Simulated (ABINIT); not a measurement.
## Run report: ZrC, geometry relaxation (part 2 of 4)

The same run, continued: ZrC (4 atoms in the cell); Kohn-Sham DFT of a periodic cell, LDA, JTH PAW LDA v2.0, no spin polarisation (ABINIT 10.8.3); cutoff 517.02 eV, 9×9×5 k-mesh, fermi-dirac of 0.05 eV. The structure derives from a Materials Project entry.

Geometry of the input (Å; fractional positions):
```
3.3915  0.0000  0.0000
-1.6957  2.9371  0.0000
0.0000  0.0000  5.2901
Zr 0.6667  0.3333  0.7500
Zr 0.3333  0.6667  0.2500
C  0.0000  0.0000  0.5000
C  0.0000  0.0000  0.0000
```

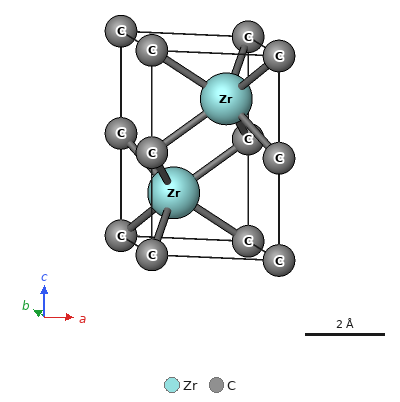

**Figure 1.** The starting structure (ball-and-stick view of the cell of the calculation, seen slightly off an axis). An atom can appear more than once, as a periodic image.

Output, continued
```
 Cartesian coordinates (xcart) [bohr]
  3.16367536528452E+00  1.82654882380843E+00  7.41796538806902E+00
 -3.75467344511536E-16  3.65309764761686E+00  2.47265512935634E+00
 -7.02477046595656E-16 -9.57910883149863E-29  4.94531025871268E+00
 -7.02477046595656E-16 -9.57910883149863E-29 -4.11779798485335E-16
 Reduced coordinates (xred)
  6.66666666666666E-01  3.33333333333333E-01  7.50000000000000E-01
  3.33333333333333E-01  6.66666666666667E-01  2.50000000000000E-01
 -1.11022302462524E-16 -1.74812533645205E-29  5.00000000000000E-01
 -1.11022302462524E-16 -1.74812533645205E-29 -4.16333634234434E-17
 Cartesian forces (fcart) [Ha/bohr]; max,rms= 1.27667E-28 4.91390E-29 (free atoms)
  1.27666949619792E-28 -2.45695159094270E-29 -0.00000000000000E+00
 -4.25556498732642E-29  7.37085477282811E-29 -0.00000000000000E+00
 -4.25556498732642E-29 -2.45695159094270E-29 -0.00000000000000E+00
 -4.25556498732642E-29 -2.45695159094270E-29 -0.00000000000000E+00
 Gradient of E wrt nuclear positions in reduced coordinates (gred)
 -8.07793566946316E-28  5.38529044630877E-28 -0.00000000000000E+00
  2.69264522315439E-28 -5.38529044630877E-28 -0.00000000000000E+00
  2.69264522315439E-28  5.94881921528867E-45  0.00000000000000E+00
  2.69264522315439E-28  5.94881921528867E-45  0.00000000000000E+00
 Scale of Primitive Cell (acell) [bohr]
  6.32735073056905E+00  6.32735073065432E+00  9.89062051742536E+00
 Real space primitive translations (rprimd) [bohr]
  6.32735073056905E+00  0.00000000000000E+00  0.00000000000000E+00
 -3.16367536528452E+00  5.47964647142529E+00  0.00000000000000E+00
  0.00000000000000E+00  0.00000000000000E+00  9.89062051742536E+00
 Unitary Cell Volume (ucvol) [Bohr^3]=  3.42924084440816E+02
 Angles (23,13,12)= [degrees]
  9.00000000000000E+01  9.00000000000000E+01  1.19999999999554E+02
 Lengths [Bohr]
  6.32735073056905E+00  6.32735073065432E+00  9.89062051742536E+00
 Stress tensor in cartesian coordinates (strten) [Ha/bohr^3]
  1.58774889584282E-04  0.00000000000000E+00  0.00000000000000E+00
  0.00000000000000E+00  1.58774889190187E-04  0.00000000000000E+00
  0.00000000000000E+00  0.00000000000000E+00  1.04851629161637E-04
 Total energy (etotal) [Ha]= -1.07001369246262E+02

 Difference of energy with previous step (new-old):
           Absolute (Ha)=-3.51436E-03
           Relative     =-3.28446E-05

--- Iteration: ( 3/60) Internal Cycle: (1/1)
--------------------------------------------------------------------------------

---SELF-CONSISTENT-FIELD CONVERGENCE--------------------------------------------

--- !BeginCycle
iteration_state: {dtset: 1, itime: 3, icycle: 1, }
solver: {iscf: 17, nstep: 100, nline: 4, wfoptalg: 10, }
tolerances: {tolvrs: 1.00E-09, }
...

     iter   Etot(hartree)      deltaE(h)  residm     nres2
 ETOT  1  -107.00320978709    -1.070E+02 4.451E-03 7.174E-01
 ETOT  2  -107.00191139421     1.298E-03 1.036E-04 5.865E-02
 ETOT  3  -107.00185083388     6.056E-05 4.730E-05 1.171E-02
 ETOT  4  -107.00182485684     2.598E-05 2.281E-05 1.801E-03
 ETOT  5  -107.00182201068     2.846E-06 2.508E-05 7.236E-06
 ETOT  6  -107.00182203391    -2.323E-08 3.295E-06 1.840E-06
 ETOT  7  -107.00182203127     2.637E-09 1.102E-05 1.829E-07
 ETOT  8  -107.00182203099     2.861E-10 2.267E-06 9.560E-09
 ETOT  9  -107.00182203097     1.077E-11 7.230E-06 6.381E-10

 At SCF step    9       nres2   =  6.38E-10 < tolvrs=  1.00E-09 =>converged.

 Cartesian components of stress tensor (hartree/bohr^3)
  sigma(1 1)=  1.20996836E-06  sigma(3 2)=  0.00000000E+00
  sigma(2 2)=  1.20996796E-06  sigma(3 1)=  0.00000000E+00
  sigma(3 3)= -3.67704370E-05  sigma(2 1)=  0.00000000E+00

--- !ResultsGS
iteration_state: {dtset: 1, itime: 3, icycle: 1, }
comment   : Summary of ground state results
lattice_vectors:
- [  6.2811123,   0.0000000,   0.0000000, ]
- [ -3.1405562,   5.4396028,   0.0000000, ]
- [  0.0000000,   0.0000000,   9.8487946, ]
lattice_lengths: [   6.28111,    6.28111,    9.84879, ]
lattice_angles: [ 90.000,  90.000, 120.000, ] # degrees, (23, 13, 12)
lattice_volume:   3.3650136E+02
convergence: {deltae:  1.077E-11, res2:  6.381E-10, residm:  7.230E-06, diffor: null, }
etotal    :  -1.07001822E+02
entropy   :   0.00000000E+00
fermie    :   4.48188707E-01
cartesian_stress_tensor: # hartree/bohr^3
- [  1.20996836E-06,   0.00000000E+00,   0.00000000E+00, ]
- [  0.00000000E+00,   1.20996796E-06,   0.00000000E+00, ]
- [  0.00000000E+00,   0.00000000E+00,  -3.67704370E-05, ]
pressure_GPa:   3.3688E-01
xred      :
- [  6.6667E-01,   3.3333E-01,   7.5000E-01, Zr]
- [  3.3333E-01,   6.6667E-01,   2.5000E-01, Zr]
- [ -1.1102E-16,   9.0586E-30,   5.0000E-01,  C]
- [ -1.1102E-16,   9.0586E-30,  -4.1633E-17,  C]
cartesian_forces: # hartree/bohr
- [ -0.00000000E+00,  -0.00000000E+00,  -0.00000000E+00, ]
- [ -0.00000000E+00,  -0.00000000E+00,  -0.00000000E+00, ]
- [ -0.00000000E+00,  -0.00000000E+00,  -0.00000000E+00, ]
- [ -0.00000000E+00,  -0.00000000E+00,  -0.00000000E+00, ]
force_length_stats: {min:   0.00000000E+00, max:   0.00000000E+00, mean:   0.00000000E+00, }
...

 Integrated electronic density in atomic spheres:
 ------------------------------------------------
 Atom  Sphere_radius  Integrated_density
    1        2.22030          9.12246240
    2        2.22030          9.12246240
    3        1.50737          2.39769822
    4        1.50737          2.39769822

---OUTPUT-----------------------------------------------------------------------

 Cartesian coordinates (xcart) [bohr]
  3.14055615677286E+00  1.81320094255053E+00  7.38659592855488E+00
 -5.17508003021380E-16  3.62640188510106E+00  2.46219864285162E+00
 -6.97343551075833E-16  4.92752941205474E-29  4.92439728570325E+00
 -6.97343551075833E-16  4.92752941205474E-29 -4.10038443674203E-16
 Reduced coordinates (xred)
  6.66666666666666E-01  3.33333333333333E-01  7.50000000000000E-01
  3.33333333333333E-01  6.66666666666667E-01  2.50000000000000E-01
 -1.11022302462563E-16  9.05861984446036E-30  5.00000000000000E-01
 -1.11022302462563E-16  9.05861984446036E-30 -4.16333634234434E-17
 Cartesian forces (fcart) [Ha/bohr]; max,rms= 0.00000E+00 0.00000E+00 (free atoms)
 -0.00000000000000E+00 -0.00000000000000E+00 -0.00000000000000E+00
 -0.00000000000000E+00 -0.00000000000000E+00 -0.00000000000000E+00
 -0.00000000000000E+00 -0.00000000000000E+00 -0.00000000000000E+00
 -0.00000000000000E+00 -0.00000000000000E+00 -0.00000000000000E+00
 Gradient of E wrt nuclear positions in reduced coordinates (gred)
  0.00000000000000E+00  0.00000000000000E+00  0.00000000000000E+00
  0.00000000000000E+00  0.00000000000000E+00  0.00000000000000E+00
  0.00000000000000E+00  0.00000000000000E+00  0.00000000000000E+00
  0.00000000000000E+00  0.00000000000000E+00  0.00000000000000E+00
 Scale of Primitive Cell (acell) [bohr]
  6.28111231354572E+00  6.28111231363037E+00  9.84879457140650E+00
 Real space primitive translations (rprimd) [bohr]
  6.28111231354572E+00  0.00000000000000E+00  0.00000000000000E+00
 -3.14055615677286E+00  5.43960282765159E+00  0.00000000000000E+00
  0.00000000000000E+00  0.00000000000000E+00  9.84879457140650E+00
 Unitary Cell Volume (ucvol) [Bohr^3]=  3.36501363985378E+02
 Angles (23,13,12)= [degrees]
  9.00000000000000E+01  9.00000000000000E+01  1.19999999999554E+02
 Lengths [Bohr]
  6.28111231354572E+00  6.28111231363037E+00  9.84879457140650E+00
 Stress tensor in cartesian coordinates (strten) [Ha/bohr^3]
  1.20996836273056E-06  0.00000000000000E+00  0.00000000000000E+00
  0.00000000000000E+00  1.20996795933102E-06  0.00000000000000E+00
  0.00000000000000E+00  0.00000000000000E+00 -3.67704370004881E-05
 Total energy (etotal) [Ha]= -1.07001822030975E+02

 Difference of energy with previous step (new-old):
           Absolute (Ha)=-4.52785E-04
           Relative     =-4.23157E-06

--- Iteration: ( 4/60) Internal Cycle: (1/1)
--------------------------------------------------------------------------------

---SELF-CONSISTENT-FIELD CONVERGENCE--------------------------------------------

--- !BeginCycle
iteration_state: {dtset: 1, itime: 4, icycle: 1, }
solver: {iscf: 17, nstep: 100, nline: 4, wfoptalg: 10, }
tolerances: {tolvrs: 1.00E-09, }
...

     iter   Etot(hartree)      deltaE(h)  residm     nres2
 ETOT  1  -107.00184714827    -1.070E+02 4.755E-06 4.681E-03
 ETOT  2  -107.00183694939     1.020E-05 1.247E-06 3.599E-04
 ETOT  3  -107.00183644417     5.052E-07 3.923E-07 6.674E-05
 ETOT  4  -107.00183628053     1.636E-07 1.146E-06 7.510E-06
 ETOT  5  -107.00183626596     1.457E-08 3.287E-07 9.894E-08
 ETOT  6  -107.00183626603    -7.553E-11 9.778E-07 8.491E-09
 ETOT  7  -107.00183626602     1.158E-11 2.216E-07 1.076E-09
 ETOT  8  -107.00183626602     1.521E-12 7.661E-07 8.843E-12

 At SCF step    8       nres2   =  8.84E-12 < tolvrs=  1.00E-09 =>converged.

 Cartesian components of stress tensor (hartree/bohr^3)
  sigma(1 1)=  7.38225880E-06  sigma(3 2)=  0.00000000E+00
  sigma(2 2)=  7.38225840E-06  sigma(3 1)=  0.00000000E+00
  sigma(3 3)= -2.48071645E-05  sigma(2 1)=  0.00000000E+00

--- !ResultsGS
iteration_state: {dtset: 1, itime: 4, icycle: 1, }
comment   : Summary of ground state results
lattice_vectors:
- [  6.2800851,   0.0000000,   0.0000000, ]
- [ -3.1400426,   5.4387133,   0.0000000, ]
- [  0.0000000,   0.0000000,   9.8618707, ]
lattice_lengths: [   6.28009,    6.28009,    9.86187, ]
lattice_angles: [ 90.000,  90.000, 120.000, ] # degrees, (23, 13, 12)
lattice_volume:   3.3683794E+02
convergence: {deltae:  1.521E-12, res2:  8.843E-12, residm:  7.661E-07, diffor: null, }
etotal    :  -1.07001836E+02
entropy   :   0.00000000E+00
fermie    :   4.47626142E-01
cartesian_stress_tensor: # hartree/bohr^3
- [  7.38225880E-06,   0.00000000E+00,   0.00000000E+00, ]
- [  0.00000000E+00,   7.38225840E-06,   0.00000000E+00, ]
- [  0.00000000E+00,   0.00000000E+00,  -2.48071645E-05, ]
pressure_GPa:   9.8488E-02
xred      :
- [  6.6667E-01,   3.3333E-01,   7.5000E-01, Zr]
- [  3.3333E-01,   6.6667E-01,   2.5000E-01, Zr]
- [ -1.1102E-16,   7.7429E-30,   5.0000E-01,  C]
- [ -1.1102E-16,   7.7429E-30,  -4.1633E-17,  C]
cartesian_forces: # hartree/bohr
- [ -4.28759350E-29,  -2.47544326E-29,  -0.00000000E+00, ]
- [ -4.28759350E-29,  -2.47544326E-29,  -0.00000000E+00, ]
- [  4.28759350E-29,   2.47544326E-29,  -0.00000000E+00, ]
- [  4.28759350E-29,   2.47544326E-29,  -0.00000000E+00, ]
force_length_stats: {min:   4.95088652E-29, max:   4.95088652E-29, mean:   4.95088652E-29, }
...

 Integrated electronic density in atomic spheres:
 ------------------------------------------------
 Atom  Sphere_radius  Integrated_density
    1        2.22030          9.11872340
    2        2.22030          9.11872340
    3        1.50737          2.39859742
    4        1.50737          2.39859742

---OUTPUT-----------------------------------------------------------------------

 Cartesian coordinates (xcart) [bohr]
  3.14004256952068E+00  1.81290442281222E+00  7.39640301579863E+00
 -2.21315483963082E-16  3.62580884562444E+00  2.46546767193287E+00
 -6.97229511797324E-16  4.21115185297752E-29  4.93093534386575E+00
 -6.97229511797324E-16  4.21115185297752E-29 -4.10582846377329E-16
 Reduced coordinates (xred)
  6.66666666666666E-01  3.33333333333333E-01  7.50000000000000E-01
  3.33333333333333E-01  6.66666666666667E-01  2.50000000000000E-01
 -1.11022302462564E-16  7.74291940966396E-30  5.00000000000000E-01
 -1.11022302462564E-16  7.74291940966396E-30 -4.16333634234434E-17
 Cartesian forces (fcart) [Ha/bohr]; max,rms= 4.28759E-29 2.85840E-29 (free atoms)
 -4.28759350158335E-29 -2.47544326227036E-29 -0.00000000000000E+00
 -4.28759350158335E-29 -2.47544326227036E-29 -0.00000000000000E+00
  4.28759350158335E-29  2.47544326227036E-29 -0.00000000000000E+00
  4.28759350158335E-29  2.47544326227036E-29 -0.00000000000000E+00
 Gradient of E wrt nuclear positions in reduced coordinates (gred)
  2.69264522315439E-28  2.32010429968576E-44  0.00000000000000E+00
  2.69264522315439E-28  2.32010429968576E-44  0.00000000000000E+00
 -2.69264522315439E-28 -2.32010429968576E-44 -0.00000000000000E+00
 -2.69264522315439E-28 -2.32010429968576E-44 -0.00000000000000E+00
 Scale of Primitive Cell (acell) [bohr]
  6.28008513904135E+00  6.28008513912599E+00  9.86187068773150E+00
 Real space primitive translations (rprimd) [bohr]
  6.28008513904135E+00  0.00000000000000E+00  0.00000000000000E+00
 -3.14004256952068E+00  5.43871326843667E+00  0.00000000000000E+00
  0.00000000000000E+00  0.00000000000000E+00  9.86187068773150E+00
 Unitary Cell Volume (ucvol) [Bohr^3]=  3.36837936622902E+02
 Angles (23,13,12)= [degrees]
  9.00000000000000E+01  9.00000000000000E+01  1.19999999999554E+02
 Lengths [Bohr]
  6.28008513904135E+00  6.28008513912599E+00  9.86187068773150E+00
 Stress tensor in cartesian coordinates (strten) [Ha/bohr^3]
  7.38225880126363E-06  0.00000000000000E+00  0.00000000000000E+00
  0.00000000000000E+00  7.38225839845390E-06  0.00000000000000E+00
  0.00000000000000E+00  0.00000000000000E+00 -2.48071645355431E-05
 Total energy (etotal) [Ha]= -1.07001836266019E+02

 Difference of energy with previous step (new-old):
           Absolute (Ha)=-1.42350E-05
           Relative     =-1.33036E-07

--- Iteration: ( 5/60) Internal Cycle: (1/1)
--------------------------------------------------------------------------------

---SELF-CONSISTENT-FIELD CONVERGENCE--------------------------------------------

--- !BeginCycle
iteration_state: {dtset: 1, itime: 5, icycle: 1, }
solver: {iscf: 17, nstep: 100, nline: 4, wfoptalg: 10, }
tolerances: {tolvrs: 1.00E-09, }
...

     iter   Etot(hartree)      deltaE(h)  residm     nres2
 ETOT  1  -107.00199692359    -1.070E+02 1.931E-03 5.373E-02
 ETOT  2  -107.00186866863     1.283E-04 1.070E-04 3.504E-03
 ETOT  3  -107.00186167389     6.995E-06 1.409E-06 3.315E-04
 ETOT  4  -107.00186094779     7.261E-07 6.286E-07 3.312E-05
 ETOT  5  -107.00186088696     6.083E-08 1.904E-07 5.121E-07
 ETOT  6  -107.00186088755    -5.926E-10 9.513E-08 2.263E-08
 ETOT  7  -107.00186088753     1.691E-11 7.509E-08 1.060E-09
 ETOT  8  -107.00186088753     1.421E-14 5.895E-08 1.406E-11

 At SCF step    8       nres2   =  1.41E-11 < tolvrs=  1.00E-09 =>converged.

 Cartesian components of stress tensor (hartree/bohr^3)
  sigma(1 1)=  6.11240312E-06  sigma(3 2)=  0.00000000E+00
  sigma(2 2)=  6.11240272E-06  sigma(3 1)=  0.00000000E+00
  sigma(3 3)=  5.82422460E-06  sigma(2 1)=  0.00000000E+00

--- !ResultsGS
iteration_state: {dtset: 1, itime: 5, icycle: 1, }
comment   : Summary of ground state results
lattice_vectors:
- [  6.2688836,   0.0000000,   0.0000000, ]
- [ -3.1344418,   5.4290124,   0.0000000, ]
- [  0.0000000,   0.0000000,   9.9091407, ]
lattice_lengths: [   6.26888,    6.26888,    9.90914, ]
lattice_angles: [ 90.000,  90.000, 120.000, ] # degrees, (23, 13, 12)
lattice_volume:   3.3724618E+02
convergence: {deltae:  1.421E-14, res2:  1.406E-11, residm:  5.895E-08, diffor: null, }
etotal    :  -1.07001861E+02
entropy   :   0.00000000E+00
fermie    :   4.46982222E-01
cartesian_stress_tensor: # hartree/bohr^3
- [  6.11240312E-06,   0.00000000E+00,   0.00000000E+00, ]
- [  0.00000000E+00,   6.11240272E-06,   0.00000000E+00, ]
- [  0.00000000E+00,   0.00000000E+00,   5.82422460E-06, ]
pressure_GPa:  -1.7701E-01
xred      :
- [  6.6667E-01,   3.3333E-01,   7.5000E-01, Zr]
- [  3.3333E-01,   6.6667E-01,   2.5000E-01, Zr]
- [ -1.1102E-16,   6.2216E-30,   5.0000E-01,  C]
- [ -1.1102E-16,   6.2216E-30,  -4.1633E-17,  C]
cartesian_forces: # hartree/bohr
- [ -6.44288217E-29,   2.60385983E-28,  -0.00000000E+00, ]
- [  2.14762739E-29,  -2.85184648E-28,  -0.00000000E+00, ]
- [  2.14762739E-29,   1.23993325E-29,  -0.00000000E+00, ]
- [  2.14762739E-29,   1.23993325E-29,  -0.00000000E+00, ]
force_length_stats: {min:   2.47986650E-29, max:   2.85992157E-28, mean:   1.50957016E-28, }
...

 Integrated electronic density in atomic spheres:
 ------------------------------------------------
 Atom  Sphere_radius  Integrated_density
    1        2.22030          9.11688629
    2        2.22030          9.11688629
    3        1.50737          2.39611188
    4        1.50737          2.39611188

---OUTPUT-----------------------------------------------------------------------
```

Run time: the LDA cell relaxation behind this (4 atoms in its input) needed 2.2 min of wall time on one thread of Intel Xeon 6975P-C (Granite Rapids). Command: `abinit run.abi > log 2>&1`. The host was shared with other jobs.
